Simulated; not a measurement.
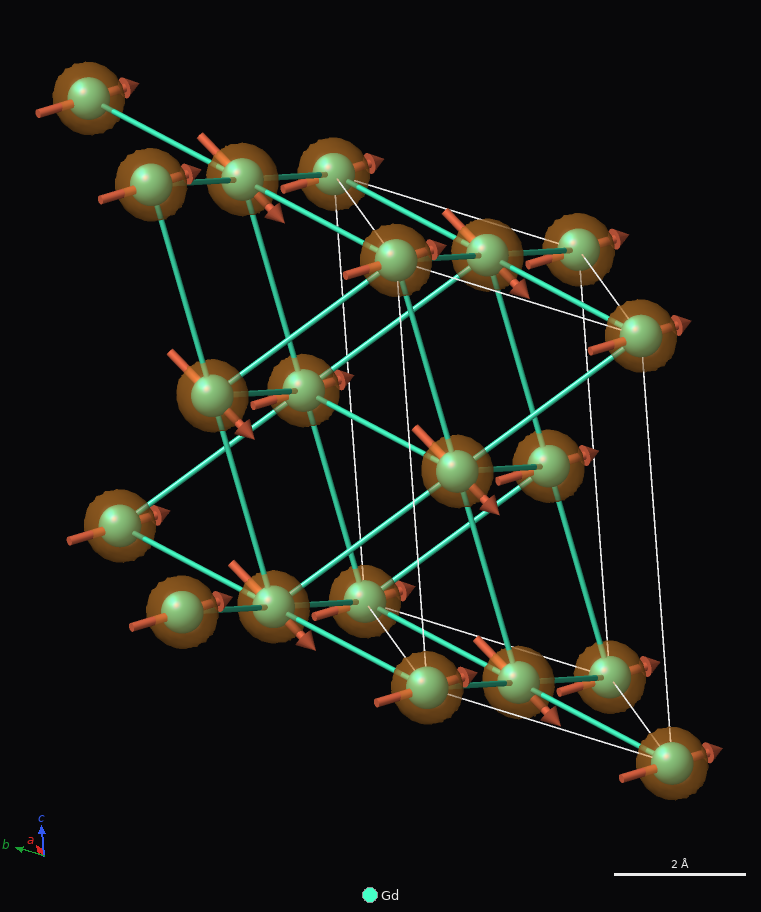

*Gd. Isosurface of the size of the magnetisation density at 3 e/Å³ (orange), with the spin moments of the magnetic sites as arrows; seen at an oblique angle.*

Space group Im-3m (the run itself found Imma); the SCF solution may not be the lowest one; the program warned that another magnetic order may lie lower; with non-collinear spins.

Method: DFT, PBE, PAW with the program's default frozen-core files, scalar-relativistic.

```xyz
4
Lattice="0.0000 -4.0500 4.0500 4.0500 0.0000 0.0000 2.0250 2.0250 6.0750" Properties=species:S:1:pos:R:3 pbc="T T T"
Gd    0.0000    0.0000    0.0000
Gd    2.0250   -2.0250    2.0250
Gd    2.0250   -2.0250    6.0750
Gd    4.0500    0.0000    4.0500
```

How are the spin moments arranged, and how large are they?

Spin moments: Gd 6.8 μB. They are not collinear: the angles between them are about 0° and 70°, and a net moment remains.

The run behind this (4 atoms in its input) needed 17 min of wall time on 2 threads of Arm Neoverse V2, with a peak memory of 3.3 GiB. The host was shared, and the program was a development build.
